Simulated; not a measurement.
```
Ta N
1.0
     4.41727    0.00000    0.00000
     0.00000    4.41727    0.00000
     0.00000    0.00000    4.41727
Ta N
4 4
Direct
  0.50000 0.00000 0.00000
  0.00000 0.50000 0.00000
  0.00000 0.00000 0.50000
  0.50000 0.50000 0.50000
  0.00000 0.00000 0.00000
  0.50000 0.50000 0.00000
  0.50000 0.00000 0.50000
  0.00000 0.50000 0.50000
```

Space group Fm-3m.

Level of theory: DFT PBE, scalar-relativistic, plane waves, PAW.

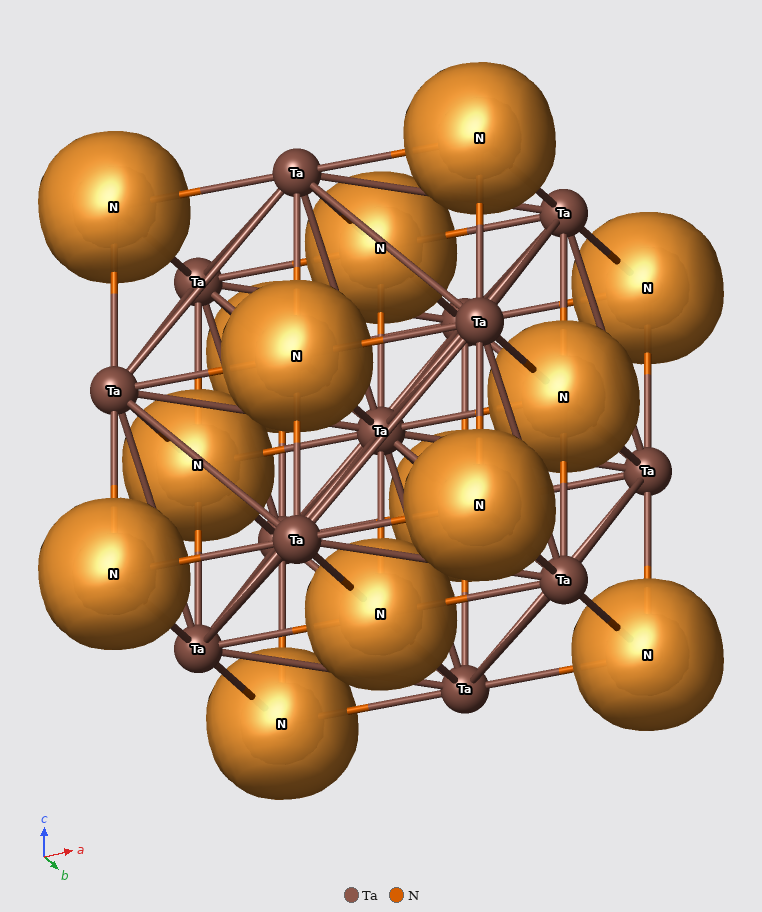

TaN. Isosurface of the ELF at 0.7 (orange), seen at an oblique angle. Only the valence region is drawn (cores and ρ < 0.01 e/Å³ removed). Sticks mark near contacts.

In a PAW calculation such maps are meaningful between the atoms, not at the nuclei.

> What do the ELF domains correspond to?

The surface consists of four regions wrapped around N (the valence shell of each), counted in one cell of 8 atoms. Any copies at cell faces, edges or corners count once.

Values along some short contacts:
Ta–N (2.21 Å): the ELF peaks at about 0.80 in the valence shell of N, 0.6 Å from its nucleus, and is about 0.15 at the midpoint: no shared electron pair shows on this line. Ta–Ta (3.12 Å): the ELF is about 0.20 at the midpoint (no shared electron pair shows on this line).

A run of the PBE single point behind this (8 atoms in its input) took 8.5 s (wall time) on one thread of AMD EPYC 9R45 (Zen 5), with a peak memory of 0.57 GiB. Command: `dft run input.yaml --threads 1 --pin off --max-ram 2560MiB --backend cpu --events-out ev --progress --plain --runs-dir out`. The host was shared with other jobs. The program was a development build.
